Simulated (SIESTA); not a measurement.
**Energy of ZnNi along an even scaling of the cell**

System: ZnNi (Pm-3m, 2 atoms in the cell).
Method: Kohn-Sham DFT of a periodic cell, PBE, PseudoDojo 0.4 standard NC, numerical atomic orbitals, spin-polarised (SIESTA 5.4.2).

The 7 runs differ only in the geometry, by an even scaling of the cell at fixed fractional positions. The structure derives from an entry of the Crystallography Open Database.

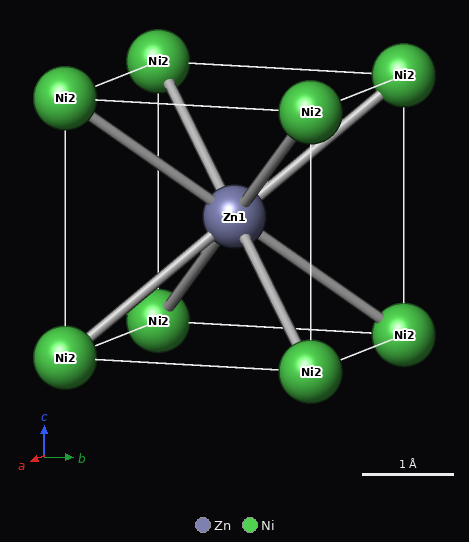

Figure 1. The structure of run 4 (ball-and-stick view of the cell of the calculation, seen slightly off an axis; atoms are numbered from 1 in the order of the input).

**Input of run 4**
```
SystemName                      ZnNi
SystemLabel                     ZnNi
NumberOfSpecies                 2
NumberOfAtoms                   2
%block ChemicalSpeciesLabel
  1  30 Zn
  2  28 Ni
%endblock ChemicalSpeciesLabel

LatticeConstant                 1.0 Ang
%block LatticeVectors
     2.9083000000     0.0000000000     0.0000000000
     0.0000000000     2.9083000000     0.0000000000
     0.0000000000     0.0000000000     2.9083000000
%endblock LatticeVectors
AtomicCoordinatesFormat         Ang
%block AtomicCoordinatesAndAtomicSpecies
     1.4541500000     1.4541500000     1.4541500000  1
     0.0000000000     0.0000000000     0.0000000000  2
%endblock AtomicCoordinatesAndAtomicSpecies

%block kgrid.MonkhorstPack
    9   0   0  0.0
    0   9   0  0.0
    0   0   9  0.0
%endblock kgrid.MonkhorstPack
XC.Functional                   GGA
XC.Authors                      PBE
PAO.BasisSize                   DZP
PAO.EnergyShift                 0.002 Ry
Mesh.Cutoff                     800 Ry
Spin                            polarized
%block DM.InitSpin
    1   0.000
    2   1.000
%endblock DM.InitSpin
OccupationFunction              FD
ElectronicTemperature           0.05 eV
MaxSCFIterations                200
SCF.MustConverge                false
SCF.Mixer.Method                Pulay
SCF.Mixer.Weight                0.1
SCF.Mixer.History               10
SCF.DM.Tolerance                5.0e-05
SCF.H.Tolerance                 1.0e-03 eV
WriteForces                     true
Charge.Mulliken                 end
```

Command:
```bash
siesta ZnNi.fdf > ZnNi.out 2>&1
```

Run 5 differs from it as follows:
```diff
-     2.9083000000     0.0000000000     0.0000000000
-     0.0000000000     2.9083000000     0.0000000000
-     0.0000000000     0.0000000000     2.9083000000
+     2.9275608262     0.0000000000     0.0000000000
+     0.0000000000     2.9275608262     0.0000000000
+     0.0000000000     0.0000000000     2.9275608262
-     1.4541500000     1.4541500000     1.4541500000  1
+     1.4637804131     1.4637804131     1.4637804131  1
```

**Results, with one run withheld**

| run | volume per atom (Å³) | free energy per atom, from the lowest run given (meV) | pressure (GPa) |
| --- | --- | --- | --- |
| 1 | 11.562 | 13.63 | 8.29 |
| 2 | 11.808 | 4.06 | 4.37 |
| 3 | 12.054 | 0.00 | 0.94 |
| 4 | 12.300 | 1.08 | −2.40 |
| 5 | 12.545 | ? | ? |
| 6 | 12.791 | 17.30 | −7.61 |
| 7 | 13.037 | 30.73 | −9.95 |

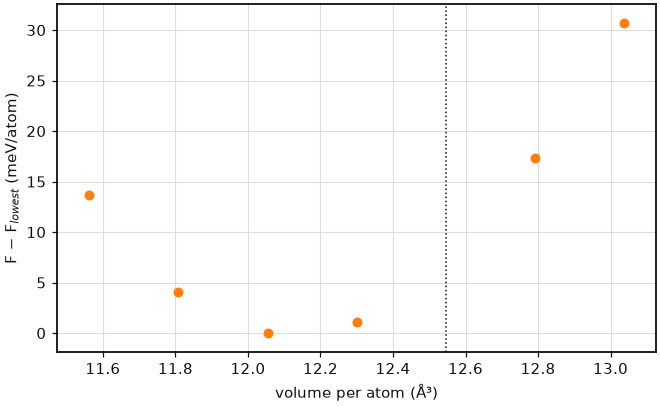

Figure 2. Free energy per atom of the runs given; the dotted line marks run 5.

What should run 5 give?

A cubic polynomial in V^(−2/3) (the Birch–Murnaghan form), fitted to the 6 runs given, misses them by at most 0.18 meV per atom. With x = V^(−2/3) − 0.18828 Å⁻², it reads F = 0.50558 − 1003.7 x + 3.8035e+05 x² + 6.9044e+05 x³ (meV per atom). At run 5 it gives 7.12 meV per atom, and the run itself gives 7.19. The slope of the fit gives a pressure −dF/dV of −5.22 GPa there, and the run prints −5.31 GPa. The two needn't agree exactly: the fit is approximate, and the printed stress carries an error of its own. The fit has its minimum at 12.113 Å³ per atom, where V d²F/dV² gives 162 GPa: the bulk modulus at this level, since symmetry fixes the shape and the positions.

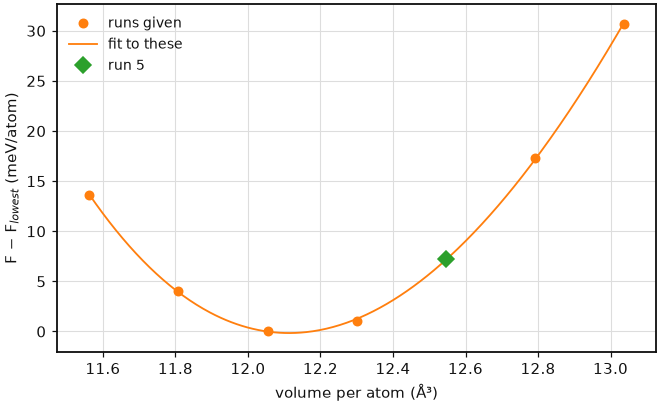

Figure 3. The fit and the withheld run.

**Some lines of the output (run 5)**
```
[...]
outcell: Cell volume (Ang**3)        :     25.0910
stepf: Fermi-Dirac step function
siesta: Etot    =    -10232.908978
siesta: FreeEng =    -10232.916552
        iscf     Eharris(eV)        E_KS(eV)     FreeEng(eV)     dDmax    Ef(eV) dHmax(eV)
siesta: E_KS(eV) =           -10253.4005
siesta: E_KS - E_eggbox =    -10253.4005
siesta: Etot    =    -10253.400547
siesta: FreeEng =    -10253.411907
siesta:         Fermi =      -2.744254
siesta: Cell volume =         25.090989 Ang**3
    Orbital volume contribution        =           1.441374 eV
```

Notes on the run: initDM: WARNING: atom 1 has a closed-shell and cannot be polarized. Points of doubt noted for this run: valence orbitals made in semicore potential. With a small basis of atomic orbitals these values can differ much from converged plane-wave results.

Time and hardware: 7 timed runs behind this (PBE single point; inputs of 2 atoms) took 1.7 to 2.5 min of wall time each (median 1.8 min), on one thread of Arm Neoverse V1. Launch command of the longest: `siesta < ZnNi.fdf > ZnNi.out 2>&1`. The hosts were shared, so the times are rough.
